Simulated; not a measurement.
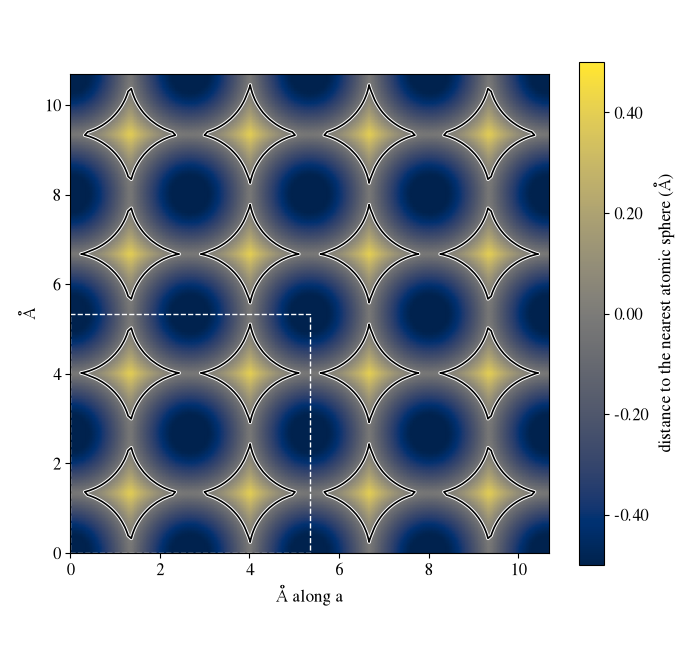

Map of the distance to the nearest atomic sphere in YS (Fm-3m, No. 225), computed on the section y = 0.250 (parallel to a and c; the dashed line is one cell). The black line marks the spheres' surfaces; positive values are empty space; unlabelled circles belong to atoms above or below the section.

Hard-sphere model; covalent radii (Cordero): Y 1.90 Å, S 1.05 Å.

Source of the atomic positions: the geometry relaxed at a target pressure of 12 GPa with DFT PBE, scalar-relativistic, plane waves, PAW.

```
Y S
1.0
     5.34419    0.00000    0.00000
     0.00000    5.34419    0.00000
     0.00000    0.00000    5.34419
Y S
4 4
Direct
  0.50000 0.00000 0.00000
  0.50000 0.50000 0.50000
  0.00000 0.00000 0.50000
  0.00000 0.50000 0.00000
  0.00000 0.00000 0.00000
  0.00000 0.50000 0.50000
  0.50000 0.00000 0.50000
  0.50000 0.50000 0.00000
```

### Where is the largest hole in this section, and how large is it?

At 0.250, 0.250, 0.250 (fractional), where the distance reaches 0.41 Å; it is enclosed by 4 Y in a tetrahedral arrangement. It is the largest hole of the crystal.

### How much of the crystal lies outside the spheres?

About 14 % of the cell's volume, and 20 % of this section's area.

### What can pass through?

The largest sphere that fits anywhere has a diameter of 0.83 Å; the largest that can travel through the crystal, about 0.2 Å.

Time and hardware: the run behind this (2 atoms in its input) needed 6.7 s of wall time on one thread (processor not recorded). The program was a development build.
